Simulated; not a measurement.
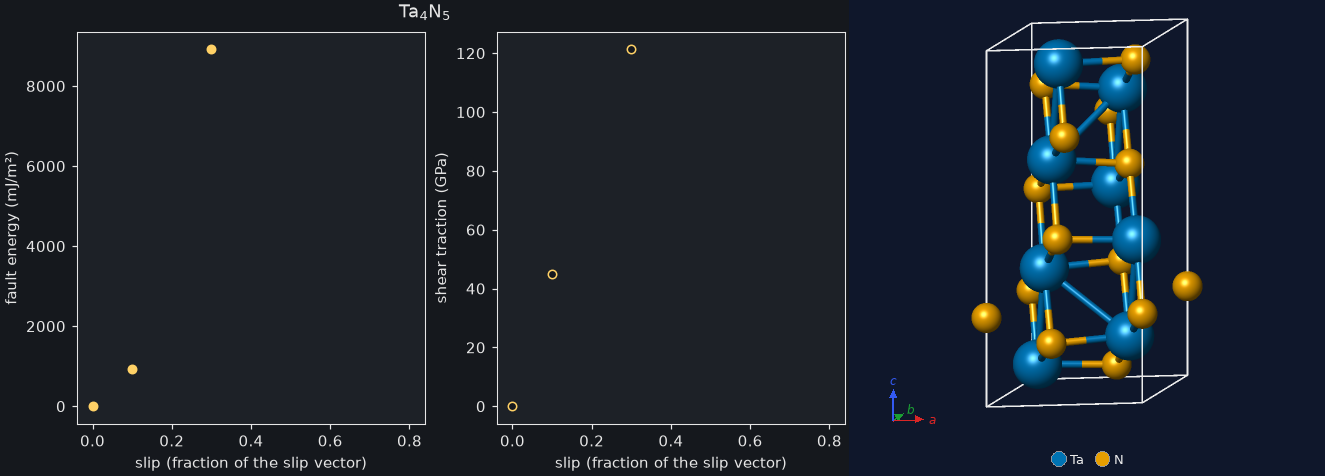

The plot gives the computed fault energy and shear traction against slip for Ta₄N₅, space group I4/m (No. 87). The cell is drawn beside the plot.

Structure:
```
CELL_PARAMETERS angstrom
0.00000 0.00000 -4.25378
-3.41280 -3.41280 -2.12689
-6.82560 6.82560 0.00000
ATOMIC_POSITIONS crystal
Ta 0.19463 0.61074 0.33976
Ta 0.69463 0.61074 0.83976
Ta 0.08976 0.82049 0.05537
Ta 0.58976 0.82049 0.55537
Ta 0.91024 0.17951 0.44463
Ta 0.41024 0.17951 0.94463
Ta 0.80537 0.38926 0.16024
Ta 0.30537 0.38926 0.66024
N 0.00000 0.00000 0.25000
N 0.50000 0.00000 0.75000
N 0.10704 0.78591 0.55113
N 0.60704 0.78591 0.05113
N 0.30113 0.39774 0.14296
N 0.80113 0.39774 0.64296
N 0.69887 0.60226 0.35704
N 0.19887 0.60226 0.85704
N 0.89296 0.21409 0.94887
N 0.39296 0.21409 0.44887
```

Computed with an electronic-structure code: rigid slide of a crystal across a plane by tilting cell vector c, one fault a cell, unrelaxed, by plane-wave density functional theory with PAW datasets, free energies less that of the undisturbed cell; scalar-relativistic. Level: PBEsol, no spin polarisation.

- wave cutoff: 420 eV
- k mesh: 10×8×4
- occupations: Gaussian
- smearing width: 0.15 eV
- k shift: (0, 0, 0) (mesh steps)
- start: relaxed
- height of the cut: 0 (fraction of cell vector c)
- slip vector: (1, 0) (multiples of cell vectors a and b)

The points at slip 0.6 and 0.8 follow from computed ones by symmetry.

The points at slip 0.2, 0.4, 0.6 and 0.8 are left out of the plot. What values does the calculation give there?

| slip (fraction of the slip vector) | fault energy (mJ/m²) | shear traction (GPa) |
| --- | --- | --- |
| 0.2 | 3997.1 | 100 |
| 0.4 | 13303.5 | 78 |
| 0.6 | 13303.5 | −78 |
| 0.8 | 3997.1 | −100 |

Note: atoms far too close at some points of the scan.

Time and hardware: 5 of the runs behind this (PBEsol single point; inputs of 18 atoms) took 94 s to 2.6 min of wall time each (median 1.7 min), on 2 threads of Arm Neoverse V2. Launch command: `dft run input.yaml --threads 2 --pin off --max-ram 5120MiB --backend cpu --events-out ev --progress --plain --runs-dir out`. The hosts were shared with other jobs. The program was a development build.
